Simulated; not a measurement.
**Geometry relaxation, with input and output: C (part 3 of 3)**

C (4 atoms in the cell); DFT r2SCAN, scalar-relativistic, plane waves, PAW, no spin polarisation; cutoff 500 eV, 18×18×6 k-mesh, Gaussian smearing of 0.1 eV. The structure derives from a Materials Project entry. The run did not end well. It belongs to a series of runs on one base structure; here: relaxed at -2 GPa.

Geometry of the input (Å; fractional positions):
```
2.4719  0.0000  0.0000
-1.2359  2.1407  0.0000
0.0000  0.0000  7.0825
C  0.0000  0.0000  0.2500
C  0.0000  0.0000  0.7500
C  0.3333  0.6667  0.2500
C  0.6667  0.3333  0.7500
```

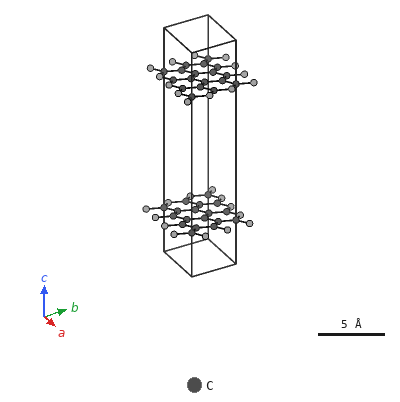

*The geometry at step 50 of the log (ball-and-stick view of the 3 × 2 repeat of the cell, with the vacuum cut short, seen slightly off an axis; neighbours outside the cell are drawn fainter).*

Outcome:

| quantity | value |
| --- | --- |
| outcome | not converged |
| space group (tolerance 0.01 Å) | P6₃/mmc (194) |
| final cell | a = 2.468 Å, b = 2.468 Å, c = 21.641 Å, α = 90.00°, β = 90.00°, γ = 120.00° |
| hardware | 1 thread of Arm Neoverse V1, 24 GiB of memory available, shared host |
| wall time | 13 min |
| peak memory | 0.65 GiB |

The run did not converge: “variable-cell relaxation did not converge after 50 `relax_step` rows, as none of its last 4 fresh-basis SCF(s) at a relaxed cell met both thresholds with a finite energy …” Its last values aren't those of a finished run.
